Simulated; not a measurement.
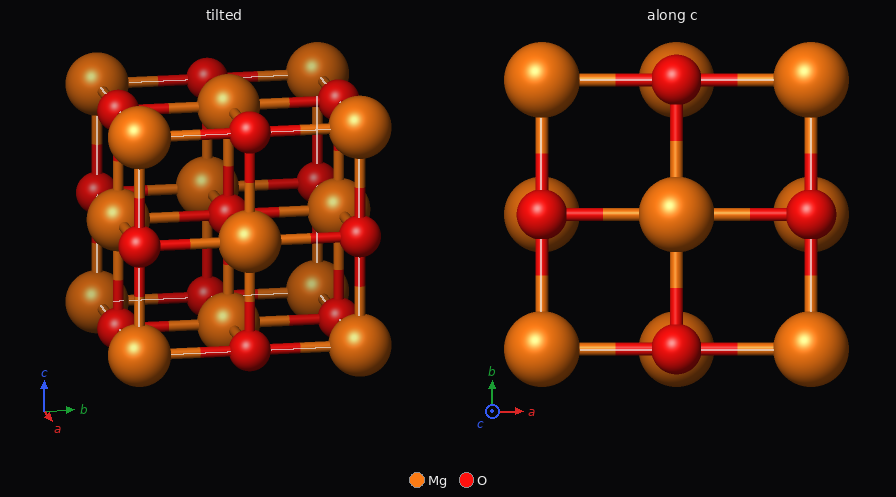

An orthographic ball-and-stick view of the structure, slightly off an axis and along the c axis. The conventional unit cell is outlined; an atom on or near a face, edge or corner is repeated at each equivalent position.

MgO, rock salt (NaCl type), space group Fm-3m (No. 225), a = 4.164 Å, b = 4.164 Å, c = 4.164 Å, α = 90.00°, β = 90.00°, γ = 90.00°. The structure comes from a structure as deposited in the Crystallography Open Database. The cell was then strained or its atoms displaced on purpose. It was run through an electronic-structure code as a DFT input.

This one geometry was computed with an electronic-structure code (DFT, plane waves, PAW) at three levels of theory: r2SCAN, HSE06 and PBE. It was relaxed with r2SCAN and then strained.

Question: Which level gives the highest pressure at this volume, and what does that say about its equilibrium volume?

Answer: Highest: PBE (10.9 GPa), which points to the largest equilibrium volume. Lowest, with the smallest volume: r2SCAN (5.2 GPa) and HSE06 (4.8 GPa). Levels within 0.5 GPa of each other can't be told apart.

Question: How does the band gap change with the level of theory?

Answer: PBE: a gap of 5.09 eV, direct; r2SCAN: a gap of 5.99 eV, direct; HSE06: a gap of 6.86 eV, direct.

Question: Collect the results in a table.

Answer:
| level | cutoff (eV) | k-mesh of the run's cell | gap (eV) | pressure (GPa) |
| --- | --- | --- | --- | --- |
| r2SCAN | 500 | 10×10×10 | 5.99 | 5.2 |
| HSE06 | 420 | 8×8×8 | 6.86 | 4.8 |
| PBE | 420 | 10×10×10 | 5.09 | 10.9 |

Gaps are taken on the k-mesh or band path of each run.

Wall times with 2 atoms in the input: PBE single point, 0.48 s; r2SCAN single point, 0.93 s; HSE06 single point, 11 s. They ran on 4 threads of Arm Neoverse V1. Launch command: `dft run input.yaml --threads 4 --pin off --max-ram 5529MiB --backend cpu --events-out ev --progress --plain --runs-dir out`. Each time covers all that its run computed. The hosts were shared, so the times are rough. The program was a development build.
